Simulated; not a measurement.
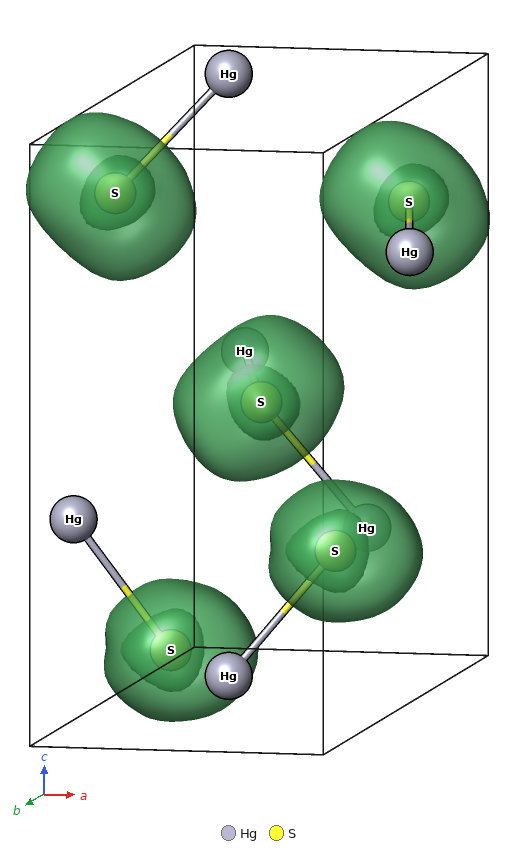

Figure. HgS. Isosurface of the ELF at 0.7 (green), seen at an oblique angle. Only the valence region is drawn (cores and ρ < 0.01 e/Å³ removed). Sticks mark near contacts.

Space group P3₂21; changed on purpose from its base cell (volume × 1.06, shape and atoms relaxed).

The calculation used DFT PBEsol, scalar-relativistic, plane waves, PAW.

In a PAW calculation such maps are meaningful between the atoms, not at the nuclei.

```xyz
6
Lattice="4.2420 0.0000 0.0000 -2.1210 3.6737 0.0000 0.0000 0.0000 9.4934" Properties=species:S:1:pos:R:3 pbc="T T T"
Hg    3.1108    0.0000    6.3290
Hg   -1.5554    2.6940    3.1644
Hg    0.5656    0.9797    0.0000
S     2.0373    0.0000    1.5823
S    -1.0186    1.7643    7.9111
S     1.1023    1.9093    4.7467
```

Question: What do the ELF domains correspond to?

Answer: At this value the surface marks out three regions wrapped around S (the valence shell of each), counted in one cell of 6 atoms. Any copies at cell faces, edges or corners count once. Along the contacts the grid gives the following. Hg–S (2.37 Å): the ELF peaks at about 0.85 in the valence shell of S, 0.8 Å from its nucleus, and is about 0.40 at the midpoint.

Question: Metal or insulator at this level of theory?

Answer: It is gapped, with a Kohn–Sham gap of 1.5 eV on the k-point mesh (the band edges may lie off the mesh, which would make the gap smaller).

Time and hardware: the PBEsol fixed-volume relaxation behind this (6 atoms in its input) took 98 s of wall time on 4 threads of Intel Xeon at 2.5 GHz (Skylake/Cascade Lake), with a peak memory of 0.62 GiB. The command was `dft run input.yaml --threads 4 --pin off --max-ram 10240MiB --backend cpu --events-out ev --progress --plain --runs-dir out`. The host was shared, so the time is rough. The program was a development build.
